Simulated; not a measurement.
# Ga₂₃CoN₂₄ (cell charge +1, with a compensating background) (cell with a defect): what the fields show

The calculation's input:

```
crystal:
  lattice:
    - [-3.2183708174, 5.5743817732, 5.2431684262]
    - [-3.2183708173, -5.5743817732, 5.2431684262]
    - [6.4367416346, 1.0e-10, 5.2431684262]
  atoms:
    - { symbol: Co, position: [0.3334622306, 0.6667955639, 0.5001288972], spin: 1.0 }
    - { symbol: Ga, position: [0.6679682672, 0.4985902457, 0.3341396112] }
    - { symbol: Ga, position: [0.99922647, 0.8326338295, 0.6686029013] }
    - { symbol: Ga, position: [0.1652569124, 0.5008062778, 0.8346349338] }
    - { symbol: Ga, position: [0.4993004961, 0.8352695679, 0.1658931367] }
    - { symbol: Ga, position: [0.1674729445, 1.0013016005, 0.3319235791] }
    - { symbol: Ga, position: [0.5019362346, 0.3325598034, 0.6659671628] }
    - { symbol: Ga, position: [0.8330050076, 0.6662657243, 1.0001855441] }
    - { symbol: Ga, position: [0.8335188774, 0.1663383409, 0.4995990576] }
    - { symbol: Ga, position: [0.332932391, 0.1668522107, 0.9996716742] }
    - { symbol: Ga, position: [0.6667382849, 1.0000716182, 0.8334049516] }
    - { symbol: Ga, position: [0.9993050741, 0.3326384074, 0.1659717407] }
    - { symbol: Ga, position: [0.6682748363, 0.8331044231, 0.4975817908] }
    - { symbol: Ga, position: [0.9997360914, 0.6651941332, 0.3317853223] }
    - { symbol: Ga, position: [0.3309151241, 1.0016081696, 0.6664377564] }
    - { symbol: Ga, position: [0.4997710898, 0.6642484574, 0.8349415029] }
    - { symbol: Ga, position: [0.8333896238, 0.9995288974, 0.1660271363] }
    - { symbol: Ga, position: [0.5000254057, 0.1664489134, 0.3328595278] }
    - { symbol: Ga, position: [0.83311558, 0.4995261945, 0.6666920724] }
    - { symbol: Ga, position: [0.1661928611, 0.8333587391, 0.9997822467] }
    - { symbol: Ga, position: [0.1651186557, 0.3330694247, 0.4985274665] }
    - { symbol: Ga, position: [0.6661955641, 0.3326938029, 1.0000562905] }
    - { symbol: Ga, position: [0.9993604696, 0.1667229571, 0.8328622307] }
    - { symbol: Ga, position: [0.3318607998, 0.498451989, 0.1664027581] }
    - { symbol: "N", position: [0.4555571782, 0.7888905115, 0.6222238449] }
    - { symbol: "N", position: [0.7925033324, 0.6254626781, 0.4588710424] }
    - { symbol: "N", position: [0.1250979076, 0.9584100558, 0.7918595701] }
    - { symbol: "N", position: [0.2921293448, 0.6255377091, 0.959169999] }
    - { symbol: "N", position: [0.6250767225, 0.9585262368, 0.2917645743] }
    - { symbol: "N", position: [0.2922043758, 0.1258366657, 0.4587960115] }
    - { symbol: "N", position: [0.6251929035, 0.458431241, 0.7917433891] }
    - { symbol: "N", position: [0.958916284, 0.7919604717, 0.1256398896] }
    - { symbol: "N", position: [0.958973223, 0.2922496173, 0.6252938051] }
    - { symbol: "N", position: [0.4586271384, 0.2923065563, 0.1255829507] }
    - { symbol: "N", position: [0.7920091575, 0.1253424908, 0.9586758242] }
    - { symbol: "N", position: [0.1248332396, 0.4581665729, 0.2914999063] }
    - { symbol: "N", position: [0.4562865086, 0.6262585827, 0.2963729568] }
    - { symbol: "N", position: [0.7912234481, 0.4587736415, 0.1254355375] }
    - { symbol: "N", position: [0.1297062901, 0.7896198419, 0.459591916] }
    - { symbol: "N", position: [0.2929252493, 0.4630396235, 0.6229531752] }
    - { symbol: "N", position: [0.6247805303, 0.7916800331, 0.9584980458] }
    - { symbol: "N", position: [0.2917060138, 0.9586616798, 0.1251229232] }
    - { symbol: "N", position: [0.6253283464, 0.2917895899, 0.4583726804] }
    - { symbol: "N", position: [0.9584562566, 0.6250393471, 0.7919950131] }
    - { symbol: "N", position: [0.9587688708, 0.1245567815, 0.2921069748] }
    - { symbol: "N", position: [0.4583466998, 0.1251647125, 0.791447197] }
    - { symbol: "N", position: [0.7918313791, 0.9581138636, 0.6250133665] }
    - { symbol: "N", position: [0.1254403082, 0.2921022042, 0.9578901148] }
  host:
    lattice:
      - [3.2183708173, 0.0, 0.0]
      - [-1.6091854087, 2.7871908866, 0.0]
      - [0.0, 0.0, 5.2431684262]
    atoms:
      - { symbol: Ga, position: [0.6666666667, 0.3333333333, 0.4991348648] }
      - { symbol: Ga, position: [0.3333333333, 0.6666666667, 0.9991348648] }
      - { symbol: "N", position: [0.6666666667, 0.3333333333, 0.8758651352] }
      - { symbol: "N", position: [0.3333333333, 0.6666666667, 0.3758651352] }
total_charge: 1
basis:
  ecutwfc: 420
  xc_grid: 2
kpoints:
  mp_grid: { grid: [2, 2, 2], shift: [0.5, 0.5, 0.5] }
hamiltonian:
  xc: pbe
scf:
  occupations: { method: gaussian, width: 0.01 }
output:
  forces: true
  stress: false
  eigenvalues: true
  populations: true
  charged_corrections:
    defect_position: [0.33304495, 0.66637829, 0.49971162]
    epsilon: [[10.4928, 0.0, 0.0], [0.0, 10.4928, 0.0], [0.0, 0.0, 11.6882]]
  write_density: true
  write_potential: true
  elf: true
  volumetric_format: npy
magnetization:
  spin_polarized: true
relax:
  adjacent_minimum: "off"
  f_tol: 0.025
  max_steps: 45
```

Launched as:

```sh
dft run input.yaml --threads 4 --pin off --max-ram 10240MiB --backend cpu --events-out ev --progress --plain --runs-dir out
```

The fields are those of the run's last geometry, not of the input's.

Spin-polarised.

Level of theory: DFT PBE, scalar-relativistic, plane waves, PAW.

Core electrons are frozen (PAW), and the valence fields are smoothed inside the atomic spheres.

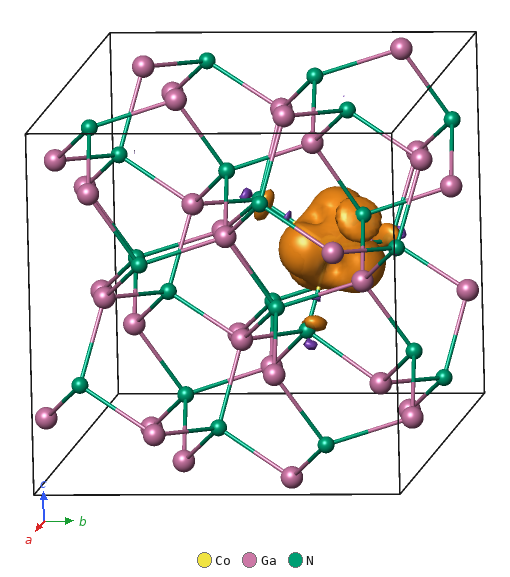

Figure 1. Isosurfaces of the spin density (up minus down) at +0.015 (orange) and −0.015 e/Å³ (purple), seen slightly off an axis. Sticks mark near contacts.

Q: Describe the spin distribution.

A: The spin density sits on Co: +0.8 μB in one cell of 48 atoms: a single local moment. The cell of the calculation (48 atoms) carries 1.0 μB of net spin moment.

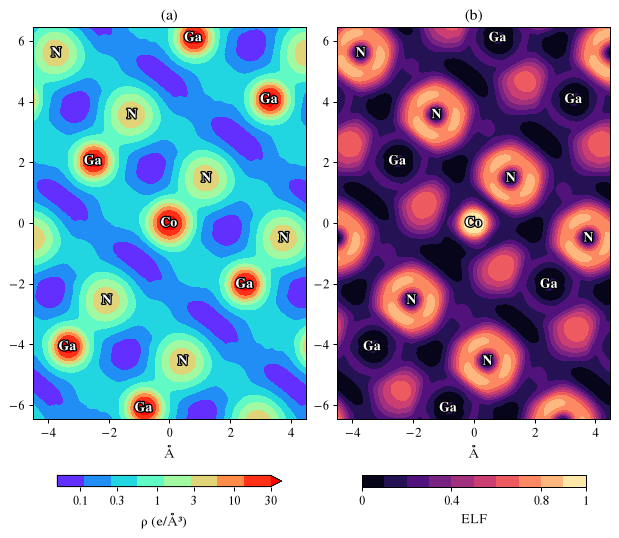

Figure 2. (a) valence pseudo-density; (b) electron localisation function on the (101̄) plane of the calculation cell.

Q: What does the map show?

A: Atoms in the plane: Co, Ga and N. Atoms just off the plane (Ga, 0.9 Å away and N, 0.9 Å away) can leave unmarked features too. Co–N (1.90 Å): ρ is about 0.85 e/Å³ halfway; the ELF peaks at about 0.85 in the valence shell of N, 0.6 Å from its nucleus, and is about 0.30 at the midpoint. Ga–N (1.97 Å): ρ is about 0.71 e/Å³ halfway; the ELF peaks at about 0.85 in the valence shell of N, 0.7 Å from its nucleus, and is about 0.45 at the midpoint. Ga–N (1.98 Å): ρ is about 0.7 e/Å³ halfway; the ELF peaks at about 0.85 in the valence shell of N, 0.7 Å from its nucleus, and is about 0.45 at the midpoint. Between the atoms the lowest density in this plane is 0.05 e/Å³. The features right at Co lie inside the PAW spheres, where the map follows smoothed inner orbitals and isn't to be read closely.

Run time: a run of the PBE relaxation behind this (48 atoms in its input) took 5 min of wall time on 4 threads of Arm Neoverse V1, with a peak memory of 3.1 GiB. The machine was shared, so the time is rough. The program was a development build.
